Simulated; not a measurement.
A structure file:

```
Si O
1.0
     5.06052    0.00000    0.00000
    -2.53026    4.38254    0.00000
     0.00000    0.00000    5.54135
Si O
3 6
Direct
  0.00000 0.50000 0.33333
  0.50000 0.50000 0.66667
  0.50000 0.00000 0.00000
  0.58279 0.79139 0.83333
  0.79139 0.58279 0.50000
  0.79139 0.20861 0.16667
  0.41721 0.20861 0.83333
  0.20861 0.41721 0.50000
  0.20861 0.79139 0.16667
```

**What would you see if this were drawn?**

The formula is SiO₂. The structure has P6_422 (No. 181) symmetry and a primitive hexagonal lattice. Counting shared atoms by their share gives 3 Si, 6 O, or 9 atoms. The polyhedra are SiO4 tetrahedra; they share corners. Si bonds to four O in a tetrahedral arrangement at 1.61 Å. O bonds to two Si in a bent arrangement at 1.61 Å. The bonds build a three-dimensional framework.

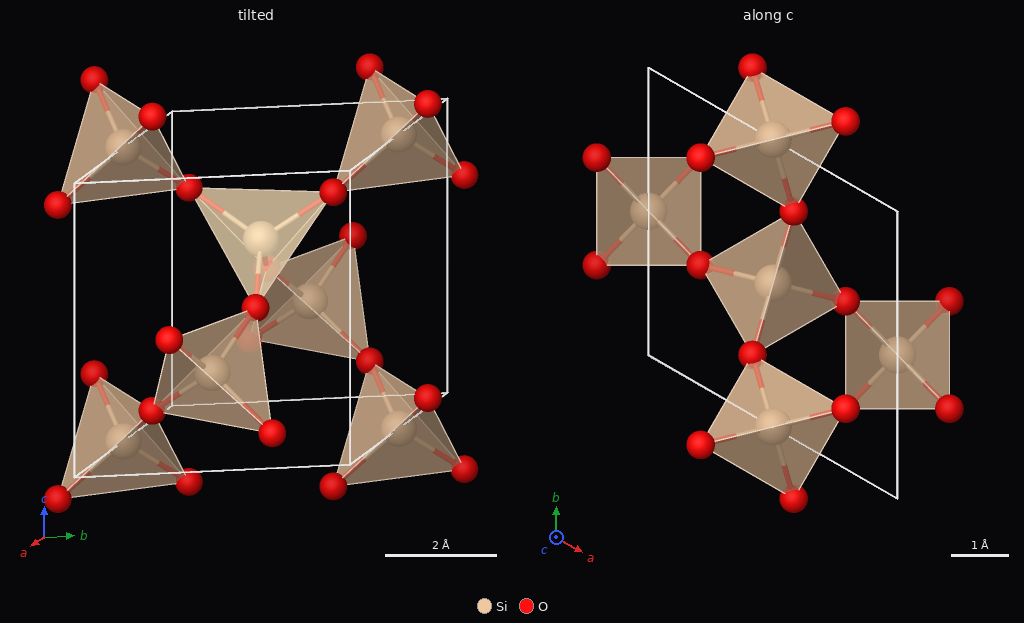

The structure above is drawn in polyhedral style and viewed slightly off an axis and along the c axis. The parallelepiped is the conventional unit cell. Some neighbours outside the box are added.

It derives from a structure listed in the Materials Project. Earlier steps of the study may have refined or changed the cell and positions. It went into a calculation with the program.

At this level of theory the cell isn't at rest (compressed, at 5 GPa), so its distances can differ from those at equilibrium, the more so the softer the solid.

Time and hardware: the run behind this (9 atoms in its input) took 21 s on one thread of Arm Neoverse N1, with a peak memory of 0.36 GiB. Command: `dft run input.yaml --threads 1 --pin off --max-ram 3072MiB --backend cpu --events-out ev --progress --plain --runs-dir out`. The host was shared, and the program was a development build.
